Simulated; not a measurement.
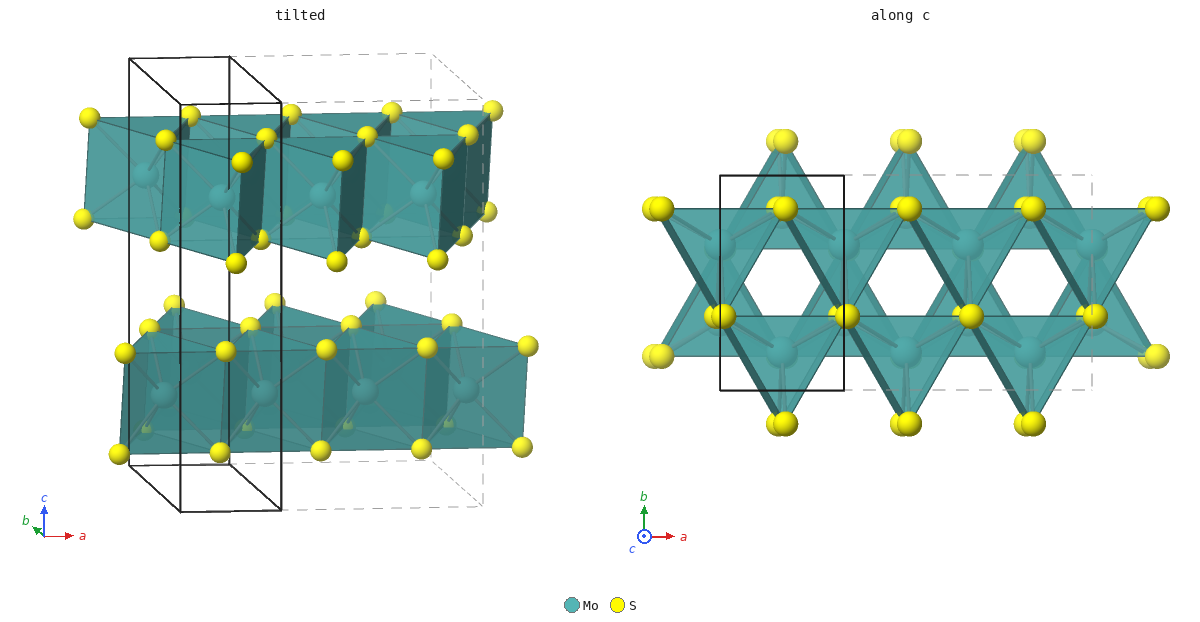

This polyhedral model is shown slightly off an axis and along the c axis. The solid frame is a single conventional unit cell within a 3×1×1 block. Some neighbours outside the box are added.

In words:

Its composition is MoS2. The lattice is base-centred monoclinic and the space group C2/c (No. 15). Content of the cell: 4 Mo, 8 S (Z = 4). The polyhedra are MoS6 trigonal prisms; they share edges. Mo is surrounded by six S in a trigonal prismatic arrangement. Around each S lie three Mo in a trigonal pyramidal arrangement. Some metal-metal contacts may not be counted. The contacts within bonding distance build MoS2 layers parallel to (001).

The initial geometry was a structure listed in the Materials Project. Later steps of the study changed the cell or its atoms. A calculation with the program used it as input.

Cost: the run behind this (6 atoms in its input, 2 SCF iterations) took 62 s of wall time on one thread of virtual AMD Turin (Zen 5), with a peak memory of 0.54 GiB. The host was shared, so the time is rough. The program was a development build.
